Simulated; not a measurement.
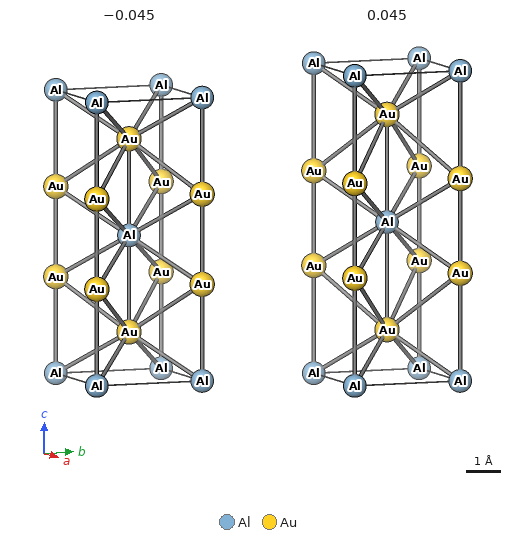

A crystal of AlAu2 (set up in I4/mmm), under strain along c alone (the other axes held, atoms relaxed), with energies (extrapolated to zero smearing) counted from the relaxed crystal, which is the row at zero. The picture shows the first and the last member. A ball-and-stick model of the cell of the calculation, seen slightly off an axis.

Computed with an electronic-structure code: DFT PBE, scalar-relativistic, plane waves, PAW. (plane-wave cutoff 420 eV; k-point mesh 10 × 10 × 4; occupations gaussian; smearing width 0.1 eV; no spin polarisation; atoms relaxed in a fixed cell; force threshold 0.008 eV/Å)

```json
{"strain": "−0.045", "energy (meV/atom)": "21.53", "a (Å)": "3.369", "c (Å)": "8.505"}
{"strain": "−0.03", "energy (meV/atom)": "9.03", "a (Å)": "3.369", "c (Å)": "8.639"}
{"strain": "−0.015", "energy (meV/atom)": "2.24", "a (Å)": "3.369", "c (Å)": "8.772"}
{"strain": "0.0", "energy (meV/atom)": "0.00", "a (Å)": "3.369", "c (Å)": "8.906"}
{"strain": "0.015", "energy (meV/atom)": "?", "a (Å)": "?", "c (Å)": "?"}
{"strain": "0.03", "energy (meV/atom)": "7.57", "a (Å)": "3.369", "c (Å)": "9.173"}
{"strain": "0.045", "energy (meV/atom)": "16.71", "a (Å)": "3.369", "c (Å)": "9.307"}
```

**One row is withheld. What does the calculation give there?**

A parabola through three neighbouring rows (−0.015, 0.0, 0.03) gives, with Lagrange weights, (−0.3333)(2.24) + (1.0000)(0.00) + (0.3333)(7.57) = 1.78 meV/atom. The calculation gives 1.85 meV/atom (a = 3.369 Å, c = 9.040 Å). The estimate is 0.07 meV/atom too low. From the first member to the last: Al–Au 2.900 → 3.232 Å, Au–Au 2.840 → 2.992 Å, Au–Au 2.706 → 2.843 Å.

The whole series:

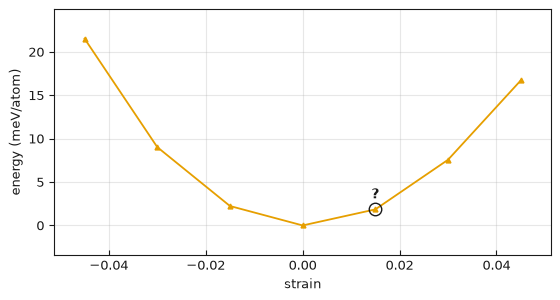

Wall times with 6 atoms in the input, where recorded: PBE single point, 14 s; PBE relaxation (6 runs), 43 to 71 s each. They ran on one thread (processor not recorded). This isn't a like-for-like benchmark. The program was a development build.
